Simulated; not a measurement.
Geometry relaxation, with input and output: C (part 1 of 4)

System: C (13 atoms in the cell).
Method: DFT PBE, scalar-relativistic, plane waves, PAW, spin-polarised.

The structure derives from an entry of the Crystallography Open Database. It belongs to a series of runs on one base structure; here: wire along [1 1 0], 13 atoms a period. Figures and captions count atoms from 1; the log counts them from 0 in places.

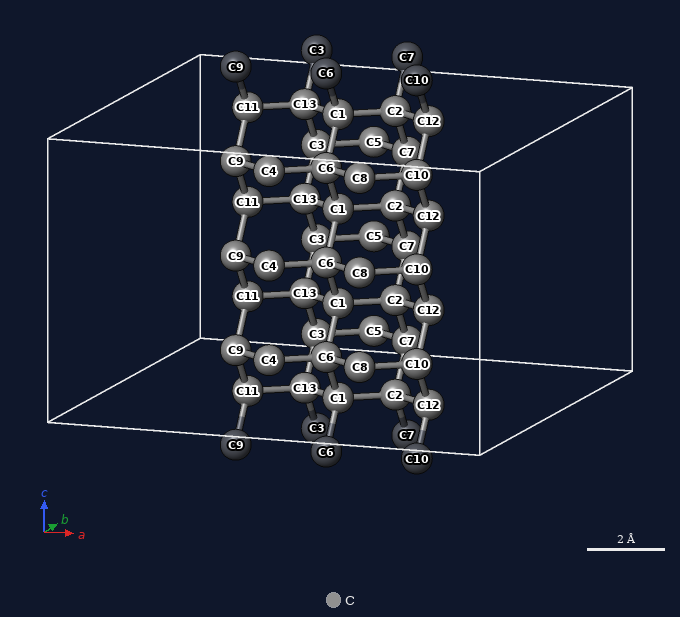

The input geometry (ball-and-stick view of the 3 repeat of the cell, with the vacuum cut short, seen slightly off an axis; neighbours outside the cell are drawn fainter; atoms are numbered from 1 in the order of the input). Near neighbours in the crystal (not all of them lie inside the picture): C has 4 C at 1.55 Å; C has 3 C at 1.55 Å; C has 2 C at 1.55 Å.

Summary:

- outcome: converged
- electrons treated: 52
- free energy: −3245.9463 eV
- Fermi energy: −2.516 eV
- gap on the k-point mesh: none (metallic)
- net moment of the cell: 0.00 μB
- integrated absolute moment: 0.00 μB
- final volume: 474.69 Å³
- largest force (length of the vector) at the end: 0.015 eV/Å
- hardware: 4 threads of Intel Xeon @ 2.90GHz (Ice Lake), 64 GiB of memory available, shared host
- wall time: 6.3 min (CPU time 24 min)
- peak memory: 1 GiB

Remarks:

Notes on the run: starting moments were lost or changed; the exchange-correlation potential is rough where the density is thin.

Input:
```yaml
crystal:
  lattice:
    - [14.1, 0.0, 0.0]
    - [0.0, 13.8, 0.0]
    - [0.0, 0.0, 2.5254132908]
  atoms:
    - { symbol: C, position: [0.5, 0.4676496945, 0.0], spin: 0.3 }
    - { symbol: C, position: [0.5895536628, 0.5323503055, 0.0], spin: 0.3 }
    - { symbol: C, position: [0.4104463372, 0.5970509165, 0.5], spin: 0.3 }
    - { symbol: C, position: [0.4104463372, 0.3382484725, 0.5], spin: 0.3 }
    - { symbol: C, position: [0.5, 0.6617515275, 0.5], spin: 0.3 }
    - { symbol: C, position: [0.5, 0.4029490835, 0.5], spin: 0.3 }
    - { symbol: C, position: [0.5895536628, 0.5970509165, 0.5], spin: 0.3 }
    - { symbol: C, position: [0.5895536628, 0.3382484725, 0.5], spin: 0.3 }
    - { symbol: C, position: [0.3208926744, 0.4029490835, 0.5], spin: 0.3 }
    - { symbol: C, position: [0.6791073256, 0.4029490835, 0.5], spin: 0.3 }
    - { symbol: C, position: [0.3208926744, 0.4676496945, 0.0], spin: 0.3 }
    - { symbol: C, position: [0.6791073256, 0.4676496945, 0.0], spin: 0.3 }
    - { symbol: C, position: [0.4104463372, 0.5323503055, 0.0], spin: 0.3 }
basis:
  ecutwfc: 420
kpoints:
  mp_grid: { grid: [1, 1, 13] }
hamiltonian:
  xc: pbe
scf:
  occupations: { method: gaussian, width: 0.05 }
  lower_state_search: "off"
output:
  forces: true
  stress: true
  eigenvalues: true
  populations: true
  write_density: true
  write_potential: true
  elf: true
  volumetric_format: npy
magnetization:
  spin_polarized: true
relax:
  adjacent_minimum: "off"
  f_tol: 0.02
  max_steps: 45
  cell: { fix: [a, b, alpha, beta, gamma], stress_tol: 0.03 }
```

Launch command:
```bash
dft run input.yaml --threads 4 --pin off --max-ram 11264MiB --backend cpu --events-out ev --progress --plain --runs-dir out
```

Log:
```
Engine: dft, x86_64-unknown-linux-gnu
Pseudopotentials: kind: paw
Pseudopotential: C, paw, valence charge 4, recommended cutoff 420 eV (normal), C.paw
Functional definition: PBE
  parameter kappa = 0.804
  parameter beta = 0.06672455060314922
  exchange = pbe_x(kappa = kappa, mu = beta*pi^2/3)
  correlation = pbe_c(beta = beta)
Crystal: 13 atoms, lattice volume = 491.395 Å³
Basis set: ecut = 420 eV, 9625 PW (Γ), exchange–correlation on 192×192×36 points (8 copies of the dense FFT grid, shifted against one another)
Bands: 41, of which v1, the nominal top of the filled ones, is band 26 counted from 1 (25 counted from 0)
Symmetry: 4 space group operations
Space group: Pmm2 (ITA 25), of the structure as read, at distance tolerance 7.9e-5 Å
Magnetic group: BNS 25.57 (UNI 155), of the structure as read, at distance tolerance 7.9e-5 Å
k-points: 7 of 13
Non-local potential: C, projectors of the file, l = 0: 2, l = 1: 2, l = 2: 1
PAW form: soft (Blöchl's): semilocal exchange-correlation on the pseudo side does not see the compensation charge
PAW one-centre angular grid: C, 110 points (default); XC on 64 Gauss nodes
Initial density: superposition of atomic densities (neutral atoms: chi_scale 0, normalization atom)
Starting moments: Σ|m| = 3.9 μB on 13 of 13 sites
Initial wavefunctions: pseudopotential atomic-orbital guess
Functional: x = pbe(κ = 0.804, μ = 0.2195149727645171), c = pbe(β = 0.06672455060314922)
SCF iter   1: F=—  HF=-3243.145622 eV  |F-HF|=—  |Δ(HF+E_count)|=         —  Δρ=2.72e-2 (↑1.99e-2 ↓2.72e-2)  dr2=8.67e0  dr2_m=3.19e-1  M=1.512 μB ∫|m|=1.512 μB  β_m=0.30  ethr=3.10e-3  ⟨swp⟩=9.5  Hψ=3440  notcnv=0  defer=23
preconditioner: auto → LDOS  [metal: Δε(μ)=0.044 eV  Ē_g=13.644 eV  σ=0.050 eV  W_gap=0.46  n_scr=56 (ndim 8)  ℏωp=12.1 eV  f_vac=0.700  D(μ)=5.14/eV (n_scr^D=28)]
spin=Collinear: LDOS preconditioning applied to the charge; magnetization (m = ρ↑ − ρ↓) channel mixes plain (no charge-response kernel on spin).
SCF iter   2: F=—  HF=-3241.792166 eV  |F-HF|=—  |Δ(HF+E_count)|=    1.35e0  Δρ=1.84e-2 (↑1.33e-2 ↓1.84e-2)  dr2=4.08e0  dr2_m=1.71e-1  M=1.501 μB ∫|m|=1.502 μB  β_m=0.30  ethr=3.10e-3  ⟨swp⟩=2.9  Hψ=1107  notcnv=0  defer=122
SCF iter   3: F=—  HF=-3240.779280 eV  |F-HF|=—  |Δ(HF+E_count)|=    1.01e0  Δρ=5.76e-3 (↑5.76e-3 ↓5.40e-3)  dr2=3.10e-1  dr2_m=8.49e-2  M=1.613 μB ∫|m|=1.616 μB  β_m=0.30  ethr=3.10e-3  ⟨swp⟩=2.7  Hψ=925  notcnv=0  defer=122
SCF iter   4: F=—  HF=-3240.820596 eV  |F-HF|=—  |Δ(HF+E_count)|=   4.13e-2  Δρ=3.96e-3 (↑3.96e-3 ↓3.24e-3)  dr2=5.96e-2  dr2_m=4.79e-2  M=1.699 μB ∫|m|=1.705 μB  β_m=0.30  ethr=5.96e-4  ⟨swp⟩=2.9  Hψ=1027  notcnv=0  defer=122
SCF iter   5: F=—  HF=-3240.853502 eV  |F-HF|=—  |Δ(HF+E_count)|=   3.29e-2  Δρ=3.24e-3 (↑3.24e-3 ↓2.24e-3)  dr2=2.08e-2  dr2_m=2.97e-2  M=1.748 μB ∫|m|=1.758 μB  β_m=0.30  ethr=1.15e-4  ⟨swp⟩=2.9  Hψ=844  notcnv=0  defer=122
SCF iter   6: F=—  HF=-3240.874052 eV  |F-HF|=—  |Δ(HF+E_count)|=   2.05e-2  Δρ=2.24e-3 (↑2.24e-3 ↓1.97e-3)  dr2=3.41e-3  dr2_m=1.94e-2  M=1.775 μB ∫|m|=1.791 μB  β_m=0.30  ethr=3.99e-5  ⟨swp⟩=2.9  Hψ=862  notcnv=0  defer=122
SCF iter   7: F=—  HF=-3240.885563 eV  |F-HF|=—  |Δ(HF+E_count)|=   1.15e-2  Δρ=1.83e-3 (↑1.83e-3 ↓1.65e-3)  dr2=9.26e-4  dr2_m=1.35e-2  M=1.803 μB ∫|m|=1.825 μB  β_m=0.30  ethr=6.56e-6  ⟨swp⟩=2.1  Hψ=792  notcnv=0  defer=122
SCF iter   8: F=—  HF=-3240.894287 eV  |F-HF|=—  |Δ(HF+E_count)|=   8.72e-3  Δρ=1.54e-3 (↑1.54e-3 ↓1.42e-3)  dr2=5.22e-4  dr2_m=9.80e-3  M=1.821 μB ∫|m|=1.851 μB  β_m=0.30  ethr=1.78e-6  ⟨swp⟩=2.1  Hψ=804  notcnv=0  defer=122
SCF iter   9: F=—  HF=-3240.900642 eV  |F-HF|=—  |Δ(HF+E_count)|=   6.35e-3  Δρ=1.26e-3 (↑1.26e-3 ↓1.26e-3)  dr2=5.09e-5  dr2_m=7.14e-3  M=1.830 μB ∫|m|=1.868 μB  β_m=0.30  ethr=1.00e-6  ⟨swp⟩=2.2  Hψ=821  notcnv=0  defer=122
SCF iter  10: F=—  HF=-3240.905443 eV  |F-HF|=—  |Δ(HF+E_count)|=   4.80e-3  Δρ=1.12e-3 (↑1.12e-3 ↓1.08e-3)  dr2=5.31e-5  dr2_m=5.45e-3  M=1.838 μB ∫|m|=1.883 μB  β_m=0.30  ethr=9.78e-8  ⟨swp⟩=3.0  Hψ=1181  notcnv=0  defer=122
SCF iter  11: F=—  HF=-3240.908876 eV  |F-HF|=—  |Δ(HF+E_count)|=   3.43e-3  Δρ=9.68e-4 (↑9.68e-4 ↓9.57e-4)  dr2=1.33e-5  dr2_m=4.17e-3  M=1.842 μB ∫|m|=1.895 μB  β_m=0.30  ethr=9.78e-8  ⟨swp⟩=3.4  Hψ=1069  notcnv=0  defer=122
Mixer restart at iter 11: flushing history
spin-set hold released at iteration 11 (site moments contracting): the magnetisation degrees of freedom join the quasi-Newton model from the next iteration; the mixer history was flushed
SCF iter  12: F=—  HF=-3240.911496 eV  |F-HF|=—  |Δ(HF+E_count)|=   2.62e-3  Δρ=8.61e-4 (↑8.61e-4 ↓8.45e-4)  dr2=2.63e-5  dr2_m=3.27e-3  M=1.845 μB ∫|m|=1.905 μB  β_m=0.30  ethr=2.55e-8  ⟨swp⟩=3.0  Hψ=1163  notcnv=0  defer=122
SCF iter  13: F=—  HF=-3240.917819 eV  |F-HF|=—  |Δ(HF+E_count)|=   6.32e-3  Δρ=5.64e-4 (↑5.64e-4 ↓5.11e-4)  dr2=6.43e-5  dr2_m=1.28e-3  M=1.853 μB ∫|m|=1.946 μB  β_m=0.63  ethr=2.55e-8  ⟨swp⟩=4.4  Hψ=1553  notcnv=0  defer=122
SCF iter  14: F=—  HF=-3240.922044 eV  |F-HF|=—  |Δ(HF+E_count)|=   4.22e-3  Δρ=3.50e-4 (↑3.50e-4 ↓1.69e-4)  dr2=5.08e-4  dr2_m=2.79e-4  M=1.867 μB ∫|m|=2.027 μB  β_m=0.91  ethr=2.55e-8  ⟨swp⟩=4.0  Hψ=1565  notcnv=0  defer=122
SCF iter  15: F=—  HF=-3240.922731 eV  |F-HF|=—  |Δ(HF+E_count)|=   6.88e-4  Δρ=3.33e-4 (↑3.33e-4 ↓1.12e-4)  dr2=8.03e-4  dr2_m=1.83e-4  M=1.876 μB ∫|m|=2.064 μB  β_m=0.96  ethr=2.55e-8  ⟨swp⟩=3.6  Hψ=1258  notcnv=0  defer=122
SCF iter  16: F=—  HF=-3240.922966 eV  |F-HF|=—  |Δ(HF+E_count)|=   2.35e-4  Δρ=2.91e-4 (↑2.91e-4 ↓9.73e-5)  dr2=7.70e-4  dr2_m=1.28e-4  M=1.882 μB ∫|m|=2.073 μB  β_m=0.26  ethr=2.55e-8  ⟨swp⟩=3.0  Hψ=1056  notcnv=0  defer=122
SCF iter  17: F=—  HF=-3240.923078 eV  |F-HF|=—  |Δ(HF+E_count)|=   1.12e-4  Δρ=1.87e-4 (↑1.87e-4 ↓1.20e-4)  dr2=1.87e-4  dr2_m=8.06e-5  M=1.897 μB ∫|m|=2.080 μB  β_m=0.85  ethr=2.55e-8  ⟨swp⟩=3.1  Hψ=1130  notcnv=0  defer=122
SCF iter  18: F=—  HF=-3240.923285 eV  |F-HF|=—  |Δ(HF+E_count)|=   2.07e-4  Δρ=1.35e-4 (↑1.35e-4 ↓4.81e-5)  dr2=1.43e-4  dr2_m=3.38e-5  M=1.916 μB ∫|m|=2.132 μB  β_m=0.92  ethr=2.55e-8  ⟨swp⟩=4.0  Hψ=1429  notcnv=0  defer=122
SCF iter  19: F=—  HF=-3240.923361 eV  |F-HF|=—  |Δ(HF+E_count)|=   7.58e-5  Δρ=4.52e-5 (↑4.52e-5 ↓2.23e-5)  dr2=2.25e-5  dr2_m=4.37e-6  M=1.906 μB ∫|m|=2.116 μB  β_m=0.96  ethr=2.55e-8  ⟨swp⟩=3.0  Hψ=1082  notcnv=0  defer=122
SCF iter  20: F=—  HF=-3240.923343 eV  |F-HF|=—  |Δ(HF+E_count)|=   1.76e-5  Δρ=2.60e-5 (↑2.60e-5 ↓1.62e-5)  dr2=6.22e-6  dr2_m=1.39e-6  M=1.902 μB ∫|m|=2.115 μB  β_m=0.98  ethr=2.55e-8  ⟨swp⟩=2.2  Hψ=778  notcnv=0  defer=122
SCF iter  21: F=—  HF=-3240.923345 eV  |F-HF|=—  |Δ(HF+E_count)|=   2.31e-6  Δρ=1.29e-5 (↑1.29e-5 ↓1.19e-5)  dr2=8.56e-7  dr2_m=5.49e-7  M=1.899 μB ∫|m|=2.113 μB  β_m=0.99  ethr=1.20e-8  ⟨swp⟩=2.1  Hψ=745  notcnv=0  defer=122
SCF iter  22: F=—  HF=-3240.923347 eV  |F-HF|=—  |Δ(HF+E_count)|=   1.62e-6  Δρ=6.43e-6 (↑6.27e-6 ↓6.43e-6)  dr2=3.26e-7  dr2_m=1.33e-7  M=1.896 μB ∫|m|=2.110 μB  β_m=1.00  ethr=1.65e-9  ⟨swp⟩=3.5  Hψ=1080  notcnv=0  defer=122
SCF iter  23: F=—  HF=-3240.923348 eV  |F-HF|=—  |Δ(HF+E_count)|=   6.14e-7  Δρ=3.48e-6 (↑3.48e-6 ↓2.37e-6)  dr2=1.03e-7  dr2_m=3.03e-8  M=1.895 μB ∫|m|=2.110 μB  β_m=1.00  ethr=6.26e-10  ⟨swp⟩=3.4  Hψ=1003  notcnv=0  defer=122
iter 24 did not close the SCF: its close was put off for a magnetic moment that had not settled (scf_convergence_deferred on its scf_iter line)
SCF iter  24: F=-3240.923348 eV  HF=-3240.923348 eV  |F-HF|=1.62e-8  |Δ(HF+E_count)|=   1.27e-7  Δρ=2.23e-6 (↑2.23e-6 ↓2.06e-6)  dr2=1.35e-8  dr2_m=1.84e-8  M=1.895 μB ∫|m|=2.110 μB  β_m=1.00  ethr=1.92e-10  ⟨swp⟩=30.1  Hψ=6282  notcnv=0
iter 25 did not close the SCF: its close was put off for a magnetic moment that had not settled (scf_convergence_deferred on its scf_iter line)
SCF iter  25: F=-3240.923348 eV  HF=-3240.923348 eV  |F-HF|=2.16e-9  |Δ(HF+E_count)|=   7.01e-8  Δρ=1.42e-6 (↑1.42e-6 ↓1.14e-6)  dr2=1.14e-8  dr2_m=6.37e-9  M=1.895 μB ∫|m|=2.110 μB  β_m=1.00  ethr=2.60e-11  ⟨swp⟩=10.4  Hψ=4324  notcnv=0
iter 26 did not close the SCF: its close was put off for a magnetic moment that had not settled (scf_convergence_deferred on its scf_iter line)
SCF iter  26: F=-3240.923348 eV  HF=-3240.923348 eV  |F-HF|=1.02e-9  |Δ(HF+E_count)|=   1.45e-8  Δρ=1.03e-6 (↑1.03e-6 ↓8.30e-7)  dr2=6.05e-9  dr2_m=3.18e-9  M=1.895 μB ∫|m|=2.110 μB  β_m=1.00  ethr=2.19e-11  ⟨swp⟩=9.9  Hψ=3974  notcnv=0
SCF iter  27: F=-3240.923348 eV  HF=-3240.923348 eV  |F-HF|=2.45e-10  |Δ(HF+E_count)|=   7.78e-9  Δρ=4.17e-7 (↑4.17e-7 ↓2.84e-7)  dr2=5.70e-10  dr2_m=4.41e-10  M=1.895 μB ∫|m|=2.110 μB  ethr=1.16e-11  ⟨swp⟩=9.5  Hψ=3801  notcnv=0
SCF 1 converged in 27 iterations: F = -3240.923348 eV  dr2 = 5.70e-10
  greatest PAW one-centre occupation: 0.673 electrons in one spin orbital (limit 2), on the C atom at site 10 (counted from 0), in its partial waves of l = 0
relax step   1: F+E_penalty+E_count = -3240.92334778 eV  Δ(F+E_penalty+E_count) = +0.000e0 eV  max|allowed force component| = 5.589e0 eV/Å  Δτ_max = 0.0000 Å  P = -4.996 GPa  Ω = 491.395 Å³  fix = [a, b, alpha, beta, gamma]  reactions: a -5.426, b -5.400 GPa  (27 SCF iters, dr2 threshold 1.00e-7 eV, accepted)
Crystal: 13 atoms, lattice volume = 494.418 Å³
Basis set: ecut = 420 eV, 9681 PW (Γ), exchange–correlation on 192×192×36 points (8 copies of the dense FFT grid, shifted against one another)
Initial density: handed on by an earlier stage of this run
Starting moments: Σ|m| = 3.9 μB on 13 of 13 sites; this step starts from the density that it was given
Initial wavefunctions: those handed on with the density
iter 1 solved again at ethr=2.40e-3 eV; its pass at ethr=3.10e-3 eV (dr2=1.25e0 eV) is discarded
SCF iter   1: F=—  HF=-3243.740499 eV  |F-HF|=—  |Δ(HF+E_count)|=         —  Δρ=7.92e-3 (↑7.92e-3 ↓7.22e-3)  dr2=1.21e0  dr2_m=4.81e-2  M=1.537 μB ∫|m|=1.703 μB  β_m=0.30  ethr=2.40e-3  ⟨swp⟩=2.1  Hψ=3356  notcnv=0
preconditioner: auto → LDOS  [metal: Δε(μ)=0.022 eV  Ē_g=13.496 eV  σ=0.050 eV  W_gap=0.24  n_scr=52 (ndim 8)  ℏωp=12.0 eV  f_vac=0.724  D(μ)=3.80/eV (n_scr^D=20)]
spin=Collinear: LDOS preconditioning applied to the charge; magnetization (m = ρ↑ − ρ↓) channel mixes plain (no charge-response kernel on spin).
SCF iter   2: F=—  HF=-3243.588171 eV  |F-HF|=—  |Δ(HF+E_count)|=   1.52e-1  Δρ=5.36e-3 (↑5.36e-3 ↓4.62e-3)  dr2=5.21e-1  dr2_m=2.75e-2  M=1.538 μB ∫|m|=1.682 μB  β_m=0.53  ethr=2.33e-3  ⟨swp⟩=2.2  Hψ=738  notcnv=0
SCF iter   3: F=—  HF=-3243.551750 eV  |F-HF|=—  |Δ(HF+E_count)|=   3.64e-2  Δρ=1.42e-3 (↑1.42e-3 ↓1.20e-3)  dr2=2.60e-2  dr2_m=4.47e-3  M=1.538 μB ∫|m|=1.638 μB  β_m=0.73  ethr=1.00e-3  ⟨swp⟩=2.8  Hψ=1038  notcnv=0  defer=30
SCF iter   4: F=—  HF=-3243.562327 eV  |F-HF|=—  |Δ(HF+E_count)|=   1.06e-2  Δρ=7.61e-4 (↑7.61e-4 ↓6.59e-4)  dr2=8.04e-3  dr2_m=1.41e-3  M=1.526 μB ∫|m|=1.613 μB  β_m=0.86  ethr=5.00e-5  ⟨swp⟩=2.6  Hψ=1047  notcnv=0  defer=92
SCF iter   5: F=—  HF=-3243.564631 eV  |F-HF|=—  |Δ(HF+E_count)|=   2.30e-3  Δρ=4.12e-4 (↑2.85e-4 ↓4.12e-4)  dr2=1.04e-3  dr2_m=4.00e-4  M=1.517 μB ∫|m|=1.599 μB  β_m=0.90  ethr=1.55e-5  ⟨swp⟩=2.0  Hψ=865  notcnv=0  defer=110
SCF iter   6: F=—  HF=-3243.565763 eV  |F-HF|=—  |Δ(HF+E_count)|=   1.13e-3  Δρ=3.15e-4 (↑3.15e-4 ↓1.63e-4)  dr2=5.98e-4  dr2_m=2.22e-4  M=1.513 μB ∫|m|=1.592 μB  β_m=0.95  ethr=2.00e-6  ⟨swp⟩=2.1  Hψ=850  notcnv=0  defer=119
SCF iter   7: F=—  HF=-3243.566027 eV  |F-HF|=—  |Δ(HF+E_count)|=   2.65e-4  Δρ=2.60e-4 (↑2.60e-4 ↓1.32e-4)  dr2=9.90e-4  dr2_m=1.24e-4  M=1.514 μB ∫|m|=1.592 μB  β_m=0.98  ethr=1.15e-6  ⟨swp⟩=2.1  Hψ=760  notcnv=0  defer=128
SCF iter   8: F=—  HF=-3243.566083 eV  |F-HF|=—  |Δ(HF+E_count)|=   5.61e-5  Δρ=1.21e-4 (↑9.91e-5 ↓1.21e-4)  dr2=3.77e-5  dr2_m=4.66e-5  M=1.523 μB ∫|m|=1.601 μB  β_m=0.99  ethr=1.15e-6  ⟨swp⟩=2.0  Hψ=736  notcnv=0  defer=128
SCF iter   9: F=—  HF=-3243.566232 eV  |F-HF|=—  |Δ(HF+E_count)|=   1.48e-4  Δρ=6.85e-5 (↑6.85e-5 ↓5.30e-5)  dr2=2.67e-5  dr2_m=1.35e-5  M=1.526 μB ∫|m|=1.604 μB  β_m=0.99  ethr=7.25e-8  ⟨swp⟩=3.6  Hψ=1157  notcnv=0  defer=128
SCF iter  10: F=—  HF=-3243.566257 eV  |F-HF|=—  |Δ(HF+E_count)|=   2.55e-5  Δρ=3.97e-5 (↑3.97e-5 ↓2.86e-5)  dr2=1.42e-5  dr2_m=4.36e-6  M=1.527 μB ∫|m|=1.606 μB  β_m=1.00  ethr=5.13e-8  ⟨swp⟩=2.0  Hψ=794  notcnv=0  defer=128
SCF iter  11: F=—  HF=-3243.566266 eV  |F-HF|=—  |Δ(HF+E_count)|=   8.31e-6  Δρ=1.99e-5 (↑1.99e-5 ↓1.67e-5)  dr2=5.34e-7  dr2_m=1.39e-6  M=1.527 μB ∫|m|=1.607 μB  β_m=1.00  ethr=2.50e-9  ⟨swp⟩=23.4  Hψ=6275  notcnv=0
iter 12 did not close the SCF: its close was put off for a magnetic moment that had not settled (scf_convergence_deferred on its scf_iter line)
SCF iter  12: F=-3243.566271 eV  HF=-3243.566270 eV  |F-HF|=4.01e-7  |Δ(HF+E_count)|=   4.42e-6  Δρ=8.62e-6 (↑8.62e-6 ↓8.22e-6)  dr2=2.93e-7  dr2_m=2.47e-7  M=1.528 μB ∫|m|=1.608 μB  β_m=1.00  ethr=1.03e-9  ⟨swp⟩=15.4  Hψ=5074  notcnv=0
iter 13 did not close the SCF: its close was put off for a magnetic moment that had not settled (scf_convergence_deferred on its scf_iter line)
SCF iter  13: F=-3243.566271 eV  HF=-3243.566271 eV  |F-HF|=6.12e-9  |Δ(HF+E_count)|=   1.01e-6  Δρ=3.39e-6 (↑3.39e-6 ↓1.87e-6)  dr2=9.49e-8  dr2_m=1.90e-8  M=1.528 μB ∫|m|=1.609 μB  β_m=0.95  ethr=5.63e-10  ⟨swp⟩=13.6  Hψ=4819  notcnv=0
SCF iter  14: F=-3243.566271 eV  HF=-3243.566271 eV  |F-HF|=3.23e-8  |Δ(HF+E_count)|=   3.33e-8  Δρ=1.14e-6 (↑1.13e-6 ↓1.14e-6)  dr2=1.02e-8  dr2_m=4.13e-9  M=1.528 μB ∫|m|=1.609 μB  ethr=1.82e-10  ⟨swp⟩=11.4  Hψ=4181  notcnv=0
SCF 2 converged in 14 iterations: F = -3243.566271 eV  dr2 = 1.02e-8
[... from here on the iterations of each SCF are left out, up to the last one ...]
relax step   2: F+E_penalty+E_count = -3243.56627127 eV  Δ(F+E_penalty+E_count) = -2.643e0 eV  max|allowed force component| = 2.179e0 eV/Å  Δτ_max = 0.1448 Å  P = -2.894 GPa  Ω = 494.418 Å³  energy of the carried Pulay correction = -2.742e-3 eV  fix = [a, b, alpha, beta, gamma]  reactions: a -2.320, b -2.061 GPa  (14 SCF iters, dr2 threshold 1.30e-6 eV, accepted)
[... from here on the SCF iterations and repeated set-up lines of each step are left out, up to the last step ...]
SCF 3 converged in 12 iterations: F = -3244.081381 eV  dr2 = 5.35e-8
```
